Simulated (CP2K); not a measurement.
**TiC: 6 runs along one coordinate**

System: TiC (2 atoms in the cell).
Method: Kohn-Sham DFT of a periodic cell, LDA, GTH-PADE with UZH-TZVP basis, no spin polarisation (CP2K 2026.2).

The 6 runs differ only in the geometry, by an even scaling of the cell at fixed fractional positions. The structure derives from a Materials Project entry.

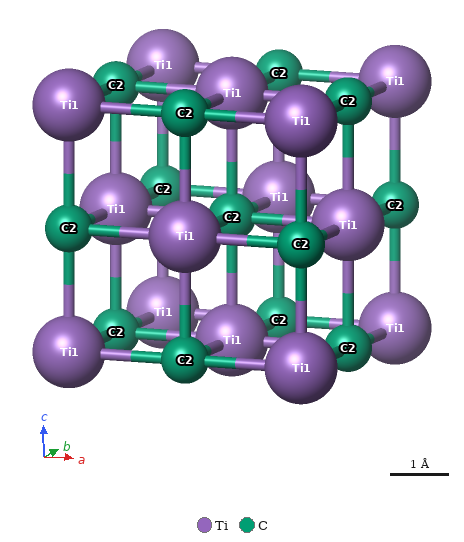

Figure 1. The structure of run 4 (ball-and-stick view of the cell 4 times as large as that of the calculation, set on its symmetry axes, seen slightly off an axis; atoms are numbered from 1 in the order of the input).

### Input of run 4
```
&GLOBAL
  PROJECT tic_eos
  RUN_TYPE ENERGY_FORCE
  PRINT_LEVEL LOW
&END GLOBAL
&FORCE_EVAL
  METHOD QS
  STRESS_TENSOR ANALYTICAL
  &DFT
    BASIS_SET_FILE_NAME BASIS_MOLOPT_UZH
    POTENTIAL_FILE_NAME GTH_POTENTIALS
    WFN_RESTART_FILE_NAME previous-RESTART.kp
    &MGRID
      CUTOFF 450
      REL_CUTOFF 60
      NGRIDS 5
    &END MGRID
    &QS
      METHOD GPW
      EPS_DEFAULT 1.0E-10
    &END QS
    &KPOINTS
      SCHEME MONKHORST-PACK 11 11 11
      GAMMA_CENTERED T
      SYMMETRY T
      SYMMETRY_BACKEND SPGLIB
    &END KPOINTS
    &SCF
      SCF_GUESS RESTART
      EPS_SCF 1.0E-6
      MAX_SCF 100
      ADDED_MOS 13
      CHOLESKY OFF
      EPS_EIGVAL 1.0E-7
      &DIAGONALIZATION ON
        ALGORITHM STANDARD
      &END DIAGONALIZATION
      &MIXING ON
        METHOD BROYDEN_MIXING
        ALPHA 0.4
        BETA 1.5
        NBUFFER 8
      &END MIXING
      &SMEAR ON
        METHOD FERMI_DIRAC
        ELECTRONIC_TEMPERATURE 300.56
      &END SMEAR
    &END SCF
    &XC
      &XC_FUNCTIONAL
        &LDA_X
        &END LDA_X
        &LDA_C_PW
        &END LDA_C_PW
      &END XC_FUNCTIONAL
    &END XC
    &PRINT
      &KPOINTS ON
      &END KPOINTS
      &MULLIKEN ON
      &END MULLIKEN
      &MO ON
        ENERGIES T
        OCCUPATION_NUMBERS T
        &EACH
          QS_SCF 0
        &END EACH
        ADD_LAST NUMERIC
      &END MO
    &END PRINT
  &END DFT
  &SUBSYS
    &CELL
      ABC 3.0830729227 3.0830729228 3.0830729228
      ALPHA_BETA_GAMMA 59.9999999993 60.0000000000 60.0000000003
      PERIODIC XYZ
    &END CELL
    &COORD
      SCALED
      Ti  0.0000000000 0.0000000000 0.0000000000
      C   0.5000000000 0.5000000000 0.5000000000
    &END COORD
    &KIND Ti
      BASIS_SET TZVP-MOLOPT-PBE-GTH-q12
      POTENTIAL GTH-PADE-q12
    &END KIND
    &KIND C
      BASIS_SET TZVP-MOLOPT-PBE-GTH-q4
      POTENTIAL GTH-PADE-q4
    &END KIND
    &PRINT
      &ATOMIC_COORDINATES ON
      &END ATOMIC_COORDINATES
      &CELL ON
      &END CELL
    &END PRINT
  &END SUBSYS
  &PRINT
    &FORCES ON
    &END FORCES
    &STRESS_TENSOR ON
    &END STRESS_TENSOR
  &END PRINT
&END FORCE_EVAL
```

Command:
```bash
OMP_NUM_THREADS=1 cp2k.psmp -i tic_eos.inp -o tic_eos.out
```

Run 5 has the same physical settings and fractional positions; its lattice vectors (Å) are:
```
   3.103093    0.000000    0.000000
   1.551547    2.687358    0.000000
   1.551547    0.895786    2.533665
```

### Results, with one run withheld

```tsv
run	volume per atom (Å³)	free energy per atom, from the lowest run given (meV)	pressure (GPa)
1	9.548	1.30	4.13
2	9.752	0.00	−1.97
3	9.955	6.05	−7.47
4	10.361	37.29	−16.84
5	10.564	?	?
6	10.767	89.96	−24.42
```

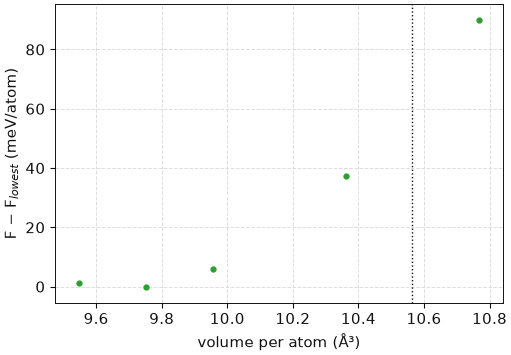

Figure 2. Free energy per atom of the runs given; the dotted line marks run 5.

Fit the runs given and predict run 5.

A cubic polynomial in V^(−2/3) (the Birch–Murnaghan form), fitted to the 5 runs given, misses them by under 0.01 meV per atom. With x = V^(−2/3) − 0.21457 Å⁻², it reads F = 11.886 − 4441.8 x + 4.0021e+05 x² + 52051 x³ (meV per atom). At run 5 it gives 61.22 meV per atom, and the run itself gives 61.23. The slope of the fit gives a pressure −dF/dV of −20.85 GPa there, and the run prints −20.84 GPa. The fit has its minimum at 9.683 Å³ per atom, where V d²F/dV² gives 286 GPa: the bulk modulus at this level, since symmetry fixes the shape and the positions.

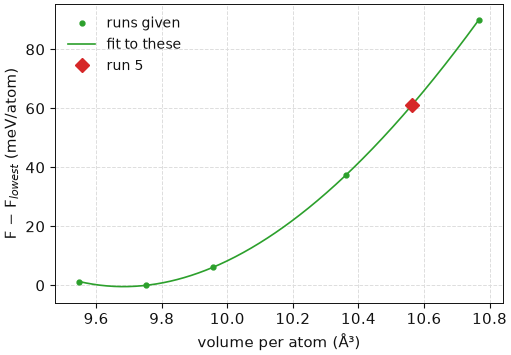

Figure 3. The fit and the withheld run.

### Some lines of the output (run 5)
```
[...]
  Total energy:                                               -63.94565766833541
  Total energy (extrapolated to T->0):                        -63.94564136370170
 MO| E(Fermi):            0.412449 a.u.         11.223313 eV
 MO| Band gap:            0.200018 a.u.          5.442765 eV
 MO| Band gap:            0.177346 a.u.          4.825832 eV
 MO| Band gap:            0.133549 a.u.          3.634061 eV
 MO| Band gap:            0.079549 a.u.          2.164629 eV
 MO| Band gap:            0.074025 a.u.          2.014335 eV
 MO| Band gap:            0.127856 a.u.          3.479128 eV
 MO| Band gap:            0.172932 a.u.          4.705729 eV
 MO| Band gap:            0.197919 a.u.          5.385663 eV
 MO| Band gap:            0.177464 a.u.          4.829043 eV
 MO| Band gap:            0.147082 a.u.          4.002303 eV
 MO| Band gap:            0.106202 a.u.          2.889902 eV
```

Timing: 6 timed runs behind this (LDA single point; inputs of 2 atoms) took 1.7 to 2.7 min of wall time each (median 2.3 min), on one thread of Arm Neoverse V2. The hosts were shared, so the times are rough.
